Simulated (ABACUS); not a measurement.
Electronic-structure run of Ag2O (part 2 of 2)

Continued. System: Ag2O (6 atoms in the cell). Method: Kohn-Sham DFT of a periodic cell, LDA, GBRV ultrasoft 1.5 LDA, no spin polarisation (ABACUS 3.10.1); cutoff 544.23 eV, fermi-dirac of 0.05 eV. The structure derives from an entry of the Crystallography Open Database. It belongs to a series of runs on one base structure; here: bands on the converged density.

Geometry of the input (Å; fractional positions):
```
4.7180  0.0000  0.0000
0.0000  4.7180  0.0000
0.0000  0.0000  4.7180
Ag 0.7500  0.2500  0.7500
Ag 0.7500  0.7500  0.2500
Ag 0.2500  0.7500  0.7500
Ag 0.2500  0.2500  0.2500
O  0.5000  0.5000  0.5000
O  0.0000  0.0000  0.0000
```

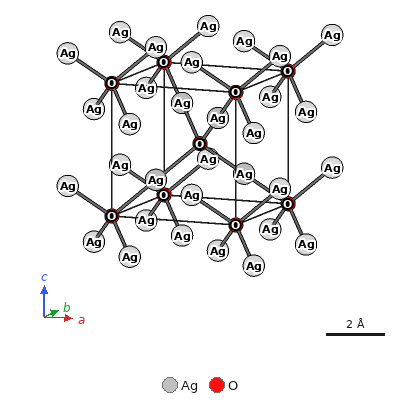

The structure (ball-and-stick view of the cell of the calculation, seen slightly off an axis; neighbours outside the cell are drawn fainter). An atom can appear more than once, as a periodic image.

The program's output, continued:
```
 STATE ENERGY(eV) AND OCCUPATIONS    NSPIN == 1
 1/10 kpoint (Cartesian) = 0.0000 0.0000 0.0000 (2969 pws)
       1       -80.3090      0.0526316
       2       -80.3064      0.0526316
       3       -80.3064      0.0526316
       4       -80.3064      0.0526316
       5       -43.9754      0.0526316
       6       -43.9470      0.0526316
       7       -43.9470      0.0526316
       8       -43.9470      0.0526316
       9       -43.8402      0.0526316
      10       -43.8402      0.0526316
      11       -43.8255      0.0526316
      12       -43.8255      0.0526316
      13       -43.8255      0.0526316
      14       -43.8185      0.0526316
      15       -43.8185      0.0526316
      16       -43.8185      0.0526316
      17       -8.13145      0.0526316
      18       -7.36657      0.0526316
      19        3.53957      0.0526316
      20        3.53957      0.0526316
      21        3.53957      0.0526316
      22        5.82904      0.0526316
      23        6.25412      0.0526316
      24        6.25412      0.0526316
      25        6.45911      0.0526316
      26        6.45911      0.0526316
      27        6.45911      0.0526316
      28        6.72118      0.0526316
      29        6.72118      0.0526316
      30        6.72118      0.0526316
      31        7.40117      0.0526316
      32        7.40117      0.0526316
      33        7.56641      0.0526316
      34        7.56641      0.0526316
      35        7.56641      0.0526316
      36        7.77272      0.0526316
      37        7.77272      0.0526316
      38        7.77272      0.0526316
      39        7.97352      0.0526316
      40        7.97352      0.0526316
      41        7.97352      0.0526316
      42        10.5591      0.0414202
      43        10.5591      0.0414202
      44        10.5591      0.0414202
      45        10.5790      0.0375102
      46        12.4405    8.85540e-18
      47        12.4405    8.85536e-18
      48        17.6960    1.98784e-63
      49        17.6960    1.98784e-63
      50        17.6960    1.98784e-63
      51        19.0881    1.60981e-75
      52        19.1462    5.04018e-76
      53        19.1462    5.04010e-76
      54        19.1462    5.04009e-76
      55        22.7106        0.00000
      56        22.7106        0.00000
      57        22.7106        0.00000
      58        23.4823        0.00000
      59        23.4823        0.00000

 2/10 kpoint (Cartesian) = 0.0000 0.017663 0.0000 (3006 pws)
       1       -80.3089      0.0526316
       2       -80.3064      0.0526316
       3       -80.3064      0.0526316
       4       -80.3064      0.0526316
       5       -43.9751      0.0526316
       6       -43.9478      0.0526316
       7       -43.9472      0.0526316
       8       -43.9472      0.0526316
       9       -43.8402      0.0526316
      10       -43.8401      0.0526316
      11       -43.8262      0.0526316
      12       -43.8258      0.0526316
      13       -43.8258      0.0526316
      14       -43.8188      0.0526316
      15       -43.8186      0.0526316
      16       -43.8186      0.0526316
      17       -8.11922      0.0526316
      18       -7.38055      0.0526316
      19        3.56356      0.0526316
      20        3.56356      0.0526316
      21        3.57348      0.0526316
      22        5.86010      0.0526316
      23        6.18358      0.0526316
      24        6.27211      0.0526316
      25        6.28547      0.0526316
      26        6.28547      0.0526316
      27        6.46881      0.0526316
      28        6.71310      0.0526316
      29        6.80757      0.0526316
      30        6.80757      0.0526316
      31        7.40785      0.0526316
      32        7.42229      0.0526316
      33        7.54800      0.0526316
      34        7.61396      0.0526316
      35        7.61396      0.0526316
      36        7.76035      0.0526316
      37        7.81719      0.0526316
      38        7.81719      0.0526316
      39        7.92705      0.0526316
      40        7.97075      0.0526316
      41        7.97075      0.0526316
      42        10.3144      0.0525250
      43        10.5366      0.0448827
      44        10.5366      0.0448827
      45        10.6619      0.0168876
      46        12.5410    1.18602e-18
      47        12.6576    1.15295e-19
      48        17.4792    1.51793e-61
      49        17.6725    3.18387e-63
      50        17.6725    3.18387e-63
      51        18.9041    6.38026e-74
      52        19.0489    3.52337e-75
      53        19.0489    3.52337e-75
      54        19.4471    1.22723e-78
      55        22.7007        0.00000
      56        22.7007        0.00000
      57        22.7271        0.00000
      58        23.1117        0.00000
      59        23.7669        0.00000

 3/10 kpoint (Cartesian) = 0.0000 0.035326 0.0000 (3014 pws)
       1       -80.3088      0.0526316
       2       -80.3066      0.0526316
       3       -80.3064      0.0526316
       4       -80.3064      0.0526316
       5       -43.9738      0.0526316
       6       -43.9493      0.0526316
       7       -43.9472      0.0526316
       8       -43.9472      0.0526316
       9       -43.8394      0.0526316
      10       -43.8392      0.0526316
      11       -43.8269      0.0526316
      12       -43.8256      0.0526316
      13       -43.8256      0.0526316
      14       -43.8202      0.0526316
      15       -43.8189      0.0526316
      16       -43.8189      0.0526316
      17       -8.08320      0.0526316
      18       -7.42125      0.0526316
      19        3.63388      0.0526316
      20        3.63388      0.0526316
      21        3.67404      0.0526316
      22        5.90956      0.0526316
      23        5.98254      0.0526316
      24        5.98254      0.0526316
      25        6.02537      0.0526316
      26        6.32698      0.0526316
      27        6.49626      0.0526316
      28        6.71543      0.0526316
      29        6.90924      0.0526316
      30        6.90924      0.0526316
      31        7.42701      0.0526316
      32        7.46399      0.0526316
      33        7.49492      0.0526316
      34        7.64344      0.0526316
      35        7.64344      0.0526316
      36        7.70342      0.0526316
      37        7.82240      0.0526316
      38        7.90373      0.0526316
      39        7.90373      0.0526316
      40        8.06241      0.0526316
      41        8.06241      0.0526316
      42        9.79712      0.0526316
      43        10.4712      0.0502856
      44        10.4712      0.0502856
      45        10.8966    0.000226488
      46        12.8281    3.80441e-21
      47        13.0542    4.13432e-23
      48        17.1902    4.92093e-59
      49        17.6082    1.15085e-62
      50        17.6082    1.15085e-62
      51        18.3108    9.08358e-69
      52        18.8115    4.06890e-73
      53        18.8115    4.06890e-73
      54        20.1923    4.13034e-85
      55        22.4578        0.00000
      56        22.7504        0.00000
      57        22.7504        0.00000
      58        22.7832        0.00000
      59        24.4230        0.00000

 4/10 kpoint (Cartesian) = 0.0000 0.052989 0.0000 (3006 pws)
       1       -80.3086      0.0526316
       2       -80.3068      0.0526316
       3       -80.3064      0.0526316
       4       -80.3064      0.0526316
       5       -43.9714      0.0526316
       6       -43.9516      0.0526316
       7       -43.9470      0.0526316
       8       -43.9470      0.0526316
       9       -43.8382      0.0526316
      10       -43.8375      0.0526316
      11       -43.8279      0.0526316
      12       -43.8249      0.0526316
      13       -43.8249      0.0526316
      14       -43.8224      0.0526316
      15       -43.8194      0.0526316
      16       -43.8194      0.0526316
      17       -8.02546      0.0526316
      18       -7.48535      0.0526316
      19        3.74450      0.0526316
      20        3.74450      0.0526316
      21        3.83755      0.0526316
      22        5.65918      0.0526316
      23        5.66280      0.0526316
      24        5.66280      0.0526316
      25        6.13323      0.0526316
      26        6.41813      0.0526316
      27        6.53583      0.0526316
      28        6.74616      0.0526316
      29        7.00332      0.0526316
      30        7.00332      0.0526316
      31        7.41196      0.0526316
      32        7.45763      0.0526316
      33        7.50643      0.0526316
      34        7.54311      0.0526316
      35        7.62101      0.0526316
      36        7.62101      0.0526316
      37        7.75144      0.0526316
      38        7.88522      0.0526316
      39        7.88522      0.0526316
      40        8.33636      0.0526316
      41        8.33636      0.0526316
      42        9.22586      0.0526316
      43        10.3689      0.0523162
      44        10.3689      0.0523162
      45        11.2474    2.04432e-07
      46        13.2686    5.67635e-25
      47        13.3109    2.43746e-25
      48        17.1598    9.03699e-59
      49        17.5202    6.69173e-62
      50        17.5202    6.69173e-62
      51        17.5602    3.00322e-62
      52        18.5363    9.99744e-71
      53        18.5363    9.99744e-71
      54        21.0621        0.00000
      55        21.6709        0.00000
      56        22.9028        0.00000
      57        22.9082        0.00000
      58        22.9082        0.00000
      59        24.3865        0.00000

 5/10 kpoint (Cartesian) = 0.0000 0.070651 0.0000 (3038 pws)
       1       -80.3083      0.0526316
       2       -80.3070      0.0526316
       3       -80.3064      0.0526316
       4       -80.3064      0.0526316
       5       -43.9687      0.0526316
       6       -43.9546      0.0526316
       7       -43.9472      0.0526316
       8       -43.9472      0.0526316
       9       -43.8368      0.0526316
      10       -43.8355      0.0526316
      11       -43.8294      0.0526316
      12       -43.8248      0.0526316
      13       -43.8247      0.0526316
      14       -43.8247      0.0526316
      15       -43.8202      0.0526316
      16       -43.8202      0.0526316
      17       -7.94942      0.0526316
      18       -7.56776      0.0526316
      19        3.88182      0.0526316
      20        3.88182      0.0526316
      21        4.05800      0.0526316
      22        5.32233      0.0526316
      23        5.36651      0.0526316
      24        5.36651      0.0526316
      25        6.31977      0.0526316
      26        6.54407      0.0526316
      27        6.57701      0.0526316
      28        6.80365      0.0526316
      29        7.10230      0.0526316
      30        7.10230      0.0526316
      31        7.30461      0.0526316
      32        7.32687      0.0526316
      33        7.49778      0.0526316
      34        7.56114      0.0526316
      35        7.56474      0.0526316
      36        7.56474      0.0526316
      37        7.70066      0.0526316
      38        7.86021      0.0526316
      39        7.86021      0.0526316
      40        8.61775      0.0526316
      41        8.61775      0.0526316
      42        8.68579      0.0526316
      43        10.2438      0.0526056
      44        10.2438      0.0526056
      45        11.6729    4.11886e-11
      46        13.2798    4.54257e-25
      47        13.8277    7.90289e-30
      48        16.7605    2.65677e-55
      49        17.4317    3.92766e-61
      50        17.4317    3.92766e-61
      51        17.5046    9.14751e-62
      52        18.3017    1.09062e-68
      53        18.3017    1.09062e-68
      54        20.7984        0.00000
      55        21.9209        0.00000
      56        23.1488        0.00000
      57        23.1587        0.00000
      58        23.1587        0.00000
      59        23.8886        0.00000

 6/10 kpoint (Cartesian) = 0.0000 0.088314 0.0000 (3018 pws)
       1       -80.3080      0.0526316
       2       -80.3073      0.0526316
       3       -80.3064      0.0526316
       4       -80.3064      0.0526316
       5       -43.9651      0.0526316
       6       -43.9578      0.0526316
       7       -43.9471      0.0526316
       8       -43.9471      0.0526316
       9       -43.8351      0.0526316
      10       -43.8325      0.0526316
      11       -43.8312      0.0526316
      12       -43.8271      0.0526316
      13       -43.8243      0.0526316
      14       -43.8243      0.0526316
      15       -43.8204      0.0526316
      16       -43.8204      0.0526316
      17       -7.85963      0.0526316
      18       -7.66217      0.0526316
      19        4.01439      0.0526316
      20        4.01439      0.0526316
      21        4.32779      0.0526316
      22        4.97384      0.0526316
      23        5.13589      0.0526316
      24        5.13589      0.0526316
      25        6.49332      0.0526316
      26        6.60369      0.0526316
      27        6.70293      0.0526316
      28        6.89599      0.0526316
      29        7.10276      0.0526316
      30        7.17639      0.0526316
      31        7.20214      0.0526316
      32        7.20214      0.0526316
      33        7.48735      0.0526316
      34        7.48735      0.0526316
      35        7.54523      0.0526316
      36        7.64940      0.0526316
      37        7.66671      0.0526316
      38        7.84516      0.0526316
      39        7.84516      0.0526316
      40        8.22324      0.0526316
      41        8.83696      0.0526316
      42        8.83696      0.0526316
      43        10.1275      0.0526290
      44        10.1275      0.0526290
      45        12.1351    3.98174e-15
      46        13.0039    1.13197e-22
      47        14.4771    1.80814e-35
      48        15.9628    2.25503e-48
      49        17.3666    1.44519e-60
      50        17.3666    1.44519e-60
      51        18.1495    2.28699e-67
      52        18.1495    2.28699e-67
      53        18.1568    1.97872e-67
      54        19.8858    1.89815e-82
      55        22.5844        0.00000
      56        23.4384        0.00000
      57        23.4765        0.00000
      58        23.4765        0.00000
      59        23.6398        0.00000

[... levels at 4 further k points ...]

 --------------------------------------------
 !FINAL_ETOT_IS -16967.10243637938 eV
 --------------------------------------------

 Output bands in file: OUT.Ag2O/BANDS_1.dat
```

Standard output:
```
ABACUS v3.10.1

               Atomic-orbital Based Ab-initio Computation at UStc

%%%%%%%%%%%%%%%%%%%%%%%%%%%%%%%%%%%%%%%%%%%%%%%%%%%%%%%%%%%%%%%%%%%%%%%%%%%%%%%%%%%%%%%%%%%%%%%%%%%%%%%%%
 Warning: the number of valence electrons in pseudopotential > 11 for Ag: [Kr] 4d10 5s1
 Pseudopotentials with additional electrons can yield (more) accurate outcomes, but may be less efficient.
 If you're confident that your chosen pseudopotential is appropriate, you can safely ignore this warning.
%%%%%%%%%%%%%%%%%%%%%%%%%%%%%%%%%%%%%%%%%%%%%%%%%%%%%%%%%%%%%%%%%%%%%%%%%%%%%%%%%%%%%%%%%%%%%%%%%%%%%%%%%

 UNIFORM GRID DIM        : 36 * 36 * 36
 UNIFORM GRID DIM(BIG)   : 54 * 54 * 54
 UNIFORM GRID DIM(DENSE) : 54 * 54 * 54
 ---------------------------------------------------------
 ---------------------------------------------------------
 SPIN    KPOINTS         PROCESSORS  THREADS
 1       38              4           4
 ---------------------------------------------------------
 Use plane wave basis
 ---------------------------------------------------------
 ELEMENT NATOM       XC
 Ag      4
 O       2
 ---------------------------------------------------------
 Initial plane wave basis and FFT box
 ---------------------------------------------------------
 -------------------------------------------
 NONSELF-CONSISTENT :
 -------------------------------------------
 START CHARGE      : file
 ITER       ETOT/eV          EDIFF/eV         DRHO
 DA1     -1.69671024e+04   0.00000000e+00   0.0000e+00
```

Key numbers:

| quantity | value |
| --- | --- |
| outcome | converged |
| space group (tolerance 0.01 Å) | Pn-3m (224) |
| electrons treated | 88 |

Hardware used: 4 MPI ranks of Intel Xeon at 2.5 GHz (Skylake/Cascade Lake). The host was shared with other jobs.
